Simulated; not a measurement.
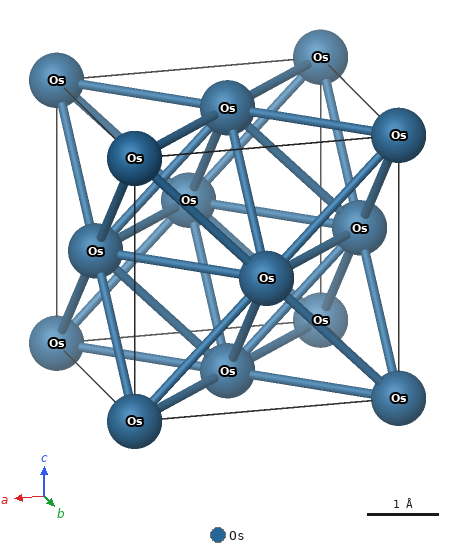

The starting point is crystalline Os (set up in Fm-3m). The picture is a ball-and-stick view of the conventional cell (4 times the calculation's cell), seen from a free direction. Lengths and directions refer to the drawn axes.

These are results of an electronic-structure code, DFT, PBEsol, all-electron PAW with datasets made for the crystal, scalar-relativistic, not measurements. Set-up: plane-wave cutoff 300 eV; k-point mesh 14 × 14 × 14; occupations fermi dirac; smearing width 0.05 eV; no spin polarisation.

The variant: All lengths are scaled by +0.7 % (volume +2.0 %), the atoms keeping their fractional coordinates. No relaxation follows.

### What is the effect?

Near-neighbour distances before and after: Os–Os 2.751 → 2.769 Å. The space group stays Fm-3m (No. 225). The energy rises by 42.4 meV per atom. Pressure: −19.9 GPa before, −26.0 GPa after. All forces vanish by symmetry.

Time and hardware: of two timed runs behind this, the shorter needed 5.9 s of wall time and the longer 9 s, on one thread of Intel Xeon Platinum 8488C (Sapphire Rapids). The hosts were shared, so the times are rough. The program was a development build.
